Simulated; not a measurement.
A point defect in CdTe. A set of calculations on one system.

Supercell: a = 11.05 Å, b = 11.05 Å, c = 15.84 Å, α = 109.27°, β = 109.27°, γ = 93.10°.

The calculation used an electronic-structure code, DFT PBE, scalar-relativistic, plane waves, PAW.

Core electrons are frozen (PAW), so the maps are meaningful between the atoms, not at the nuclei.

## 1. The defect

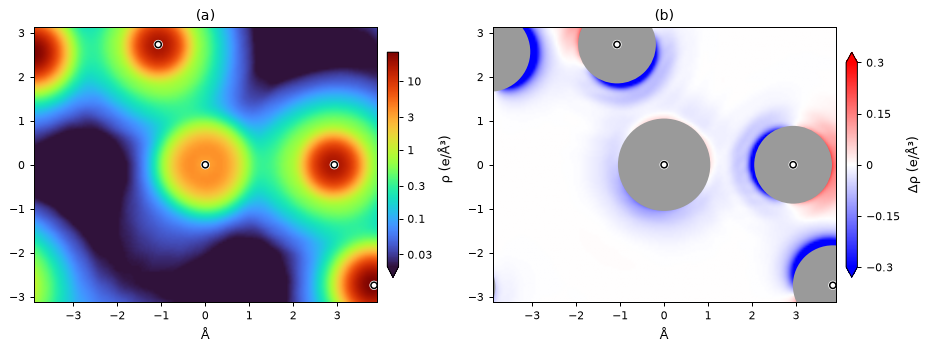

A point defect in CdTe, in a 48-site supercell (relaxed): (a) valence pseudo-density and (b) its difference from the perfect crystal, on a plane through the defect site (centre) and two of its neighbours; periodic copies of the defect may show near the edges. Circles mark nuclei; grey discs cover the cores in (b).

Host space group P6_3mc; k mesh 1×1×1 (Γ alone, too coarse to place levels well against the band edges), Gaussian smearing of 0.05 eV; spin-polarised. The host cell comes from a database of computed structures, not from a measurement. The defect started at one place with small seeded moments; other sites and spin states weren't tried.

Question: Which defect is it: interstitial H, a tellurium vacancy or Y on a cadmium site?

Answer: Y on a cadmium site: the site holds an atom whose density differs from that of its host twins. Counted by group (filled d shells left out), the cell holds 1 valence electron more than the perfect one, and no moment. The electron count is odd, yet no moment remains: both spins share partly filled bands (by smearing, or filled at some k-points only), which isn't shown to be the ground state.

## 2. States near the Fermi level

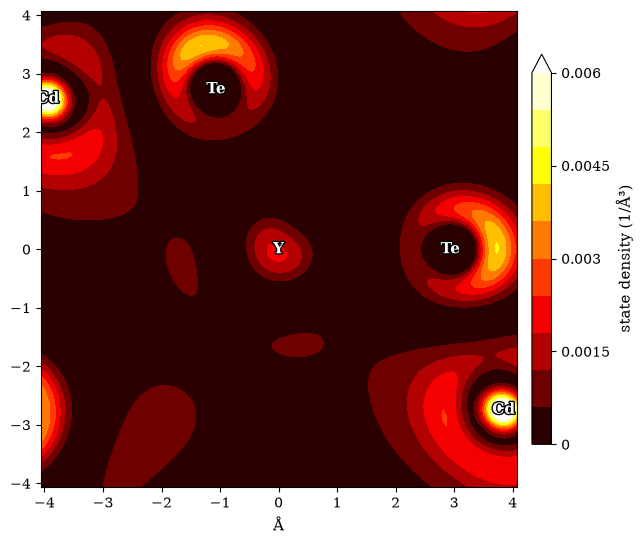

Y on a cadmium site in CdTe (48-site supercell, relaxed). Density of the Kohn–Sham states between −0.03 and +0.03 eV from the Fermi level, scaled to one electron: a map on a plane through the defect site (centre) and two of its neighbours; periodic copies of the defect may show near the edges.

Question: Is this a localised defect state, and where does it sit?

Answer: The summed density of these states is spread over much of the cell: about 10 % lies on the five atoms within 3.0 Å of the site, out of 48.
- Shares are sums over atomic cells sized by the Bader volumes.
- Projected on a minimal set of atomic orbitals, a measure other than the cells, its character is Cd 5s (70 %) and Te 5s (30 %).
- The window holds 2 spin-orbitals, partly filled.
- The perfect supercell's gap on this k mesh is 0.7 eV (semilocal functionals narrow gaps, and a coarse mesh can miss the band edges).
- The defect cell has no gap at its Fermi level, and these states belong to a host band.

## 3. Changing the charge

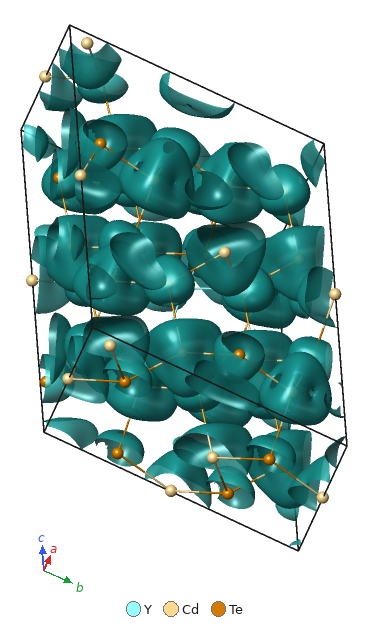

Y on a cadmium site in CdTe (48-site supercell, charge +1 at the neutral defect's positions). Change of density from the neutral defect, for each electron removed, positive where density is lost: teal surfaces at +0.001, none at −0.001 1/Å³, in the supercell (defect at the centre) seen at an oblique angle (the regions close to the nuclei are left out). Cores are masked to 1.0 Å (Y), 0.9 Å (Cd) and 0.9 Å (Te).

Host space group P6_3mc; k mesh 1×1×1 (Γ alone, too coarse to place levels well against the band edges), Gaussian smearing of 0.05 eV; spin-polarised; the charge is compensated by a uniform background, with no correction for the cell's size. The host cell comes from a database of computed structures, not from a measurement. The defect started at one place with small seeded moments; other sites and spin states weren't tried.

Question: Does the defect hold the charge?

Answer: The map is the change of the whole density, so it holds the host's screening as well as the carrier: under 10 % of it stands above the even share that like atoms far from the site hold, and about 10 % lies on the five atoms within 3.0 Å of the site, out of 48.
- Shares are sums over atomic cells sized by the Bader volumes.
- Neither charge state keeps a moment in this calculation; in the one with an odd electron count both spins share partly filled bands, which isn't shown to be the ground state.
- The neutral cell has no gap at its Fermi level: its highest electrons sit in a partly filled band, so moments needn't be whole; PBE's narrow gaps, its spreading of carriers and the small cell can add to this.

Run times: 4.7 min (neutral defect), 23 s (perfect supercell), 4.6 min (state densities) and 2.8 min (charged defect), on 8 threads of Arm Neoverse N1, on a shared host.
